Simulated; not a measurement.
## Ta4N5: geometry relaxation (part 3 of 3)

Continued. System: Ta4N5 (slab, 9 atoms in the cell). Method: DFT PBEsol, scalar-relativistic, plane waves, PAW, no spin polarisation; cutoff 420 eV, 10×6×1 k-mesh, Gaussian smearing of 0.1 eV. The structure derives from an entry of the Crystallography Open Database. The input holds or restrains some coordinates. It belongs to a series of runs on one base structure; here: N put at a hollow Ta-N site.

Geometry of the input (Å; fractional positions):
```
2.9036  0.0000  0.0000
0.0000  5.2051  0.0000
0.0000  0.0000  23.5077
Ta 0.0000  0.5000  0.3616
N  0.0000  0.0000  0.3616
Ta 0.5000  0.0000  0.4255
N  0.0000  0.2521  0.4609
N  0.0000  0.7479  0.4609
Ta 0.5000  0.5000  0.5076
Ta 0.0000  0.0000  0.5333
N  0.0000  0.5000  0.5628
N  0.5000  0.7500  0.5942
```

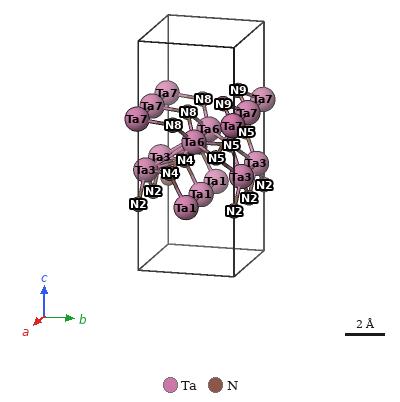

**Figure 1.** The geometry at step 10 of the log (ball-and-stick view of the 2 × 1 repeat of the cell, with the vacuum cut short, seen slightly off an axis; atoms are numbered from 1 in the order of the input).

### Trajectory as extended XYZ, continued
```
9
Lattice="2.9036 0.0000 0.0000 0.0000 5.2051 0.0000 0.0000 0.0000 23.5077" Properties=species:S:1:pos:R:3:forces:R:3 step=4 energy=-41120.37078
Ta    0.0000    2.6025    8.5000    0.0000  -0.2767   2.1560
N     0.0000    0.0000    8.5000    0.0000  -0.3705   0.8150
Ta    1.4518    0.0000   10.0026    0.0000   0.3031  -2.1875
N     0.0000    1.3472   10.7962    0.0000   0.5623  -0.8889
N     0.0000    3.9211   10.9404    0.0000   0.3878   1.1745
Ta    1.4518    2.5328   11.9248    0.0000   0.3366  -0.2152
Ta    0.0000   -0.0149   12.7628    0.0000   1.7248  -0.1969
N     0.0000    2.1721   13.2178    0.0000  -3.0599  -0.2486
N     1.4518    4.3162   13.6208    0.0000   0.3923  -0.4082
9
Lattice="2.9036 0.0000 0.0000 0.0000 5.2051 0.0000 0.0000 0.0000 23.5077" Properties=species:S:1:pos:R:3:forces:R:3 step=5 energy=-41121.16531
Ta    0.0000    2.6025    8.5000    0.0000  -0.5865   2.4592
N     0.0000    0.0000    8.5000    0.0000  -0.6351   0.5807
Ta    1.4518    0.0000   10.0026    0.0000   0.6313  -1.9639
N     0.0000    1.4568   10.6289    0.0000   0.6708  -1.3907
N     0.0000    3.9712   10.9872    0.0000   0.3528   0.6723
Ta    1.4518    2.5270   11.8894    0.0000   0.5342  -0.5332
Ta    0.0000   -0.0217   12.7426    0.0000   1.7211  -0.2925
N     0.0000    2.0018   13.1402    0.0000  -2.0540   0.1799
N     1.4518    4.2667   13.5164    0.0000  -0.6334   0.2892
9
Lattice="2.9036 0.0000 0.0000 0.0000 5.2051 0.0000 0.0000 0.0000 23.5077" Properties=species:S:1:pos:R:3:forces:R:3 step=6 energy=-41121.66383
Ta    0.0000    2.6025    8.5000    0.0000  -0.6853   2.5498
N     0.0000    0.0000    8.5000    0.0000  -1.0870   0.4594
Ta    1.4518    0.0000   10.0026    0.0000   0.9479  -1.9468
N     0.0000    1.5591   10.4624    0.0000   0.8134  -0.8857
N     0.0000    4.0274   11.0393    0.0000   0.2582   0.1476
Ta    1.4518    2.5452   11.8631    0.0000   0.9167  -0.6096
Ta    0.0000    0.0131   12.7579    0.0000  -1.2568   0.4276
N     0.0000    1.8825   13.1163    0.0000   0.6316  -0.1717
N     1.4518    4.2264   13.4924    0.0000  -0.5386   0.0271
9
Lattice="2.9036 0.0000 0.0000 0.0000 5.2051 0.0000 0.0000 0.0000 23.5077" Properties=species:S:1:pos:R:3:forces:R:3 step=7 energy=-41122.08800
Ta    0.0000    2.6025    8.5000    0.0000  -0.3097   1.7229
N     0.0000    0.0000    8.5000    0.0000  -1.8327   0.4561
Ta    1.4518    0.0000   10.0026    0.0000   1.5512  -2.2092
N     0.0000    1.6643   10.2923    0.0000   0.3637   0.1532
N     0.0000    4.1149   11.1097    0.0000   0.1173   0.5874
Ta    1.4518    2.5532   11.7585    0.0000   0.3180  -0.7250
Ta    0.0000   -0.0972   12.9029    0.0000  -1.5203  -0.1911
N     0.0000    1.7652   12.9624    0.0000   1.6906  -0.0823
N     1.4518    4.0498   13.5323    0.0000  -0.3780   0.2871
9
Lattice="2.9036 0.0000 0.0000 0.0000 5.2051 0.0000 0.0000 0.0000 23.5077" Properties=species:S:1:pos:R:3:forces:R:3 step=8 energy=-41122.15915
Ta    0.0000    2.6025    8.5000    0.0000   0.4692   0.3186
N     0.0000    0.0000    8.5000    0.0000  -2.1975   0.7853
Ta    1.4518    0.0000   10.0026    0.0000   2.5338  -2.7874
N     0.0000    1.7557   10.2110    0.0000  -0.7023   1.3747
N     0.0000    4.2498   11.2488    0.0000  -0.4226  -0.3747
Ta    1.4518    2.6293   11.6213    0.0000   0.2195   0.4470
Ta    0.0000   -0.0883   13.0314    0.0000   0.2560   0.1038
N     0.0000    1.8455   12.8325    0.0000  -0.5375  -0.1753
N     1.4518    4.0147   13.5914    0.0000   0.3817   0.3070
9
Lattice="2.9036 0.0000 0.0000 0.0000 5.2051 0.0000 0.0000 0.0000 23.5077" Properties=species:S:1:pos:R:3:forces:R:3 step=9 energy=-41122.26486
Ta    0.0000    2.6025    8.5000    0.0000  -0.1067   1.4490
N     0.0000    0.0000    8.5000    0.0000  -2.1044   0.7699
Ta    1.4518    0.0000   10.0026    0.0000   2.0755  -2.3371
N     0.0000    1.6995   10.2742    0.0000   0.1220   0.1071
N     0.0000    4.2048   11.2718    0.0000   0.1083  -0.7168
Ta    1.4518    2.6269   11.6580    0.0000  -0.0828   0.1214
Ta    0.0000   -0.0425   13.0148    0.0000  -0.2712   0.7114
N     0.0000    1.8869   12.8906    0.0000  -0.0446  -0.1544
N     1.4518    4.1618   13.7269    0.0000   0.3033   0.0503
9
Lattice="2.9036 0.0000 0.0000 0.0000 5.2051 0.0000 0.0000 0.0000 23.5077" Properties=species:S:1:pos:R:3:forces:R:3 step=10 energy=-41122.30662
Ta    0.0000    2.6025    8.5000    0.0000  -0.1607   1.6614
N     0.0000    0.0000    8.5000    0.0000  -2.0983   0.8348
Ta    1.4518    0.0000   10.0026    0.0000   2.2166  -2.1149
N     0.0000    1.7070   10.2930    0.0000   0.0718  -0.0951
N     0.0000    4.2202   11.2951    0.0000   0.0450   0.0576
Ta    1.4518    2.6228   11.6828    0.0000  -0.1466  -0.4843
Ta    0.0000   -0.0614   13.0965    0.0000  -0.2840   0.0531
N     0.0000    1.8676   12.8967    0.0000   0.0368   0.1053
N     1.4518    4.2070   13.8749    0.0000   0.3193  -0.0224
9
Lattice="2.9036 0.0000 0.0000 0.0000 5.2051 0.0000 0.0000 0.0000 23.5077" Properties=species:S:1:pos:R:3:forces:R:3 step=11 energy=-41122.35861
Ta    0.0000    2.6025    8.5000    0.0000  -0.1931   1.7043
N     0.0000    0.0000    8.5000    0.0000  -2.1616   0.7709
Ta    1.4518    0.0000   10.0026    0.0000   2.0878  -2.0440
N     0.0000    1.6879   10.2973    0.0000   0.1479  -0.3760
N     0.0000    4.2202   11.3205    0.0000  -0.0019   0.0384
Ta    1.4518    2.6090   11.6445    0.0000  -0.0718  -0.3708
Ta    0.0000   -0.0549   13.1390    0.0000  -0.3864   0.2663
N     0.0000    1.8782   12.8721    0.0000  -0.0003   0.2537
N     1.4518    4.3237   14.0313    0.0000   0.5797  -0.2402
9
Lattice="2.9036 0.0000 0.0000 0.0000 5.2051 0.0000 0.0000 0.0000 23.5077" Properties=species:S:1:pos:R:3:forces:R:3 step=12 energy=-41122.40654
Ta    0.0000    2.6025    8.5000    0.0000  -0.1426   1.6100
N     0.0000    0.0000    8.5000    0.0000  -2.2294   0.7429
Ta    1.4518    0.0000   10.0026    0.0000   2.0162  -1.9271
N     0.0000    1.6829   10.2889    0.0000   0.1198  -0.2620
N     0.0000    4.2270   11.3521    0.0000  -0.0622  -0.1178
Ta    1.4518    2.6041   11.6227    0.0000   0.0625  -0.2172
Ta    0.0000   -0.0320   13.1819    0.0000  -0.5019   0.5389
N     0.0000    1.8971   12.8687    0.0000   0.0740   0.1795
N     1.4518    4.4609   14.1701    0.0000   0.6633  -0.5454
9
Lattice="2.9036 0.0000 0.0000 0.0000 5.2051 0.0000 0.0000 0.0000 23.5077" Properties=species:S:1:pos:R:3:forces:R:3 step=13 energy=-41122.46058
Ta    0.0000    2.6025    8.5000    0.0000  -0.0142   1.3388
N     0.0000    0.0000    8.5000    0.0000  -2.2906   0.6733
Ta    1.4518    0.0000   10.0026    0.0000   2.2979  -2.0930
N     0.0000    1.6933   10.2678    0.0000   0.0565   0.0993
N     0.0000    4.2463   11.3425    0.0000  -0.1297  -0.1166
Ta    1.4518    2.6325   11.5966    0.0000  -0.1891  -0.0321
Ta    0.0000    0.0300   13.1675    0.0000  -0.0952   0.1164
N     0.0000    1.9551   12.8688    0.0000   0.3276  -0.1151
N     1.4518    4.6592   14.1962    0.0000   0.0370   0.1305
9
Lattice="2.9036 0.0000 0.0000 0.0000 5.2051 0.0000 0.0000 0.0000 23.5077" Properties=species:S:1:pos:R:3:forces:R:3 step=14 energy=-41122.47155
Ta    0.0000    2.6025    8.5000    0.0000  -0.0100   1.3798
N     0.0000    0.0000    8.5000    0.0000  -2.2881   0.6644
Ta    1.4518    0.0000   10.0026    0.0000   2.2985  -1.9746
N     0.0000    1.6925   10.2721    0.0000   0.0088   0.0327
N     0.0000    4.2540   11.3535    0.0000  -0.0182  -0.0089
Ta    1.4518    2.6358   11.5899    0.0000   0.1534  -0.0116
Ta    0.0000    0.0735   13.1973    0.0000  -0.0321  -0.1002
N     0.0000    2.0097   12.8794    0.0000  -0.1393  -0.0273
N     1.4518    4.7784   14.2628    0.0000   0.0265   0.0468
9
Lattice="2.9036 0.0000 0.0000 0.0000 5.2051 0.0000 0.0000 0.0000 23.5077" Properties=species:S:1:pos:R:3:forces:R:3 step=15 energy=-41122.47330
Ta    0.0000    2.6025    8.5000    0.0000  -0.0078   1.3483
N     0.0000    0.0000    8.5000    0.0000  -2.2856   0.6698
Ta    1.4518    0.0000   10.0026    0.0000   2.2973  -2.0195
N     0.0000    1.6940   10.2712    0.0000  -0.0157  -0.0187
N     0.0000    4.2489   11.3494    0.0000   0.0161   0.0020
Ta    1.4518    2.6361   11.5846    0.0000  -0.0035  -0.0191
Ta    0.0000    0.0620   13.1945    0.0000  -0.0260   0.0088
N     0.0000    1.9902   12.8644    0.0000   0.0315   0.0394
N     1.4518    4.7863   14.2705    0.0000  -0.0059  -0.0119
9
Lattice="2.9036 0.0000 0.0000 0.0000 5.2051 0.0000 0.0000 0.0000 23.5077" Properties=species:S:1:pos:R:3:forces:R:3 step=16 energy=-41122.47346
Ta    0.0000    2.6025    8.5000    0.0000  -0.0107   1.3533
N     0.0000    0.0000    8.5000    0.0000  -2.2882   0.6651
Ta    1.4518    0.0000   10.0026    0.0000   2.2930  -2.0184
N     0.0000    1.6926   10.2710    0.0000   0.0072   0.0025
N     0.0000    4.2493   11.3491    0.0000   0.0028   0.0005
Ta    1.4518    2.6359   11.5856    0.0000  -0.0040  -0.0007
Ta    0.0000    0.0617   13.1936    0.0000  -0.0013  -0.0011
N     0.0000    1.9926   12.8683    0.0000   0.0016  -0.0005
N     1.4518    4.7803   14.2668    0.0000  -0.0004  -0.0007
```

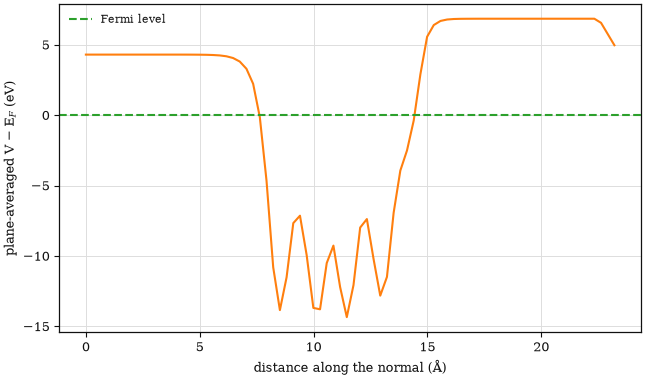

**Figure 2.** Plane average of the electrostatic potential energy of an electron across the cell, from the Fermi level. The vacuum level lies 6.85 eV above the Fermi level on the upper side and 4.30 eV on the lower.

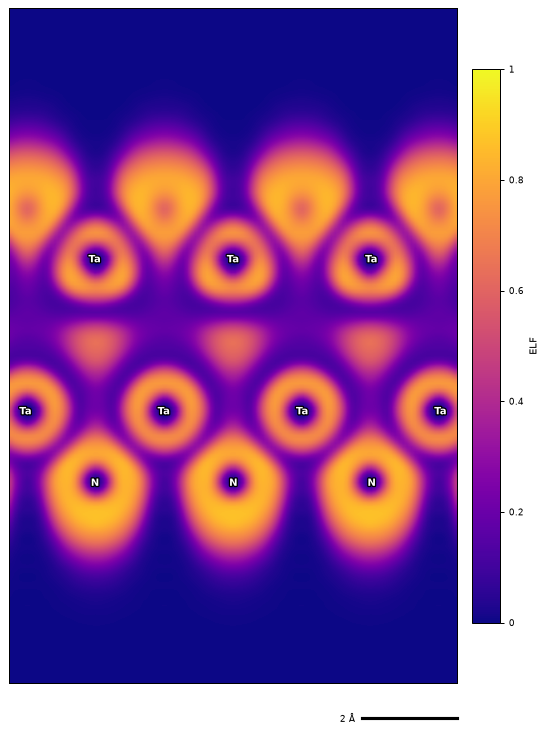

**Figure 3.** ELF on the (010) plane of the calculation cell, a cut from vacuum to vacuum. Atoms in the plane: N and Ta. Ta–Ta (2.90 Å): the ELF is about 0.20 at the midpoint; no shared electron pair. Ta–N (2.09 Å): the ELF is about 0.30 at the midpoint (a polar contact without a shared pair, in a metal). The strong features right at Ta lie inside the PAW spheres (semicore, d or f shells) and say nothing about bonding. The plotted fields are those of the smooth pseudo-waves, so they aren't physical inside the PAW spheres.

The PBEsol relaxation behind this (9 atoms in its input) took 4.8 min on 2 threads of Intel Xeon Platinum 8488C (Sapphire Rapids), with a peak memory of 0.77 GiB. Launch command: `dft run input.yaml --threads 2 --pin off --max-ram 5120MiB --backend cpu --events-out ev --progress --plain --runs-dir out`. The host was shared, and the program was a development build.
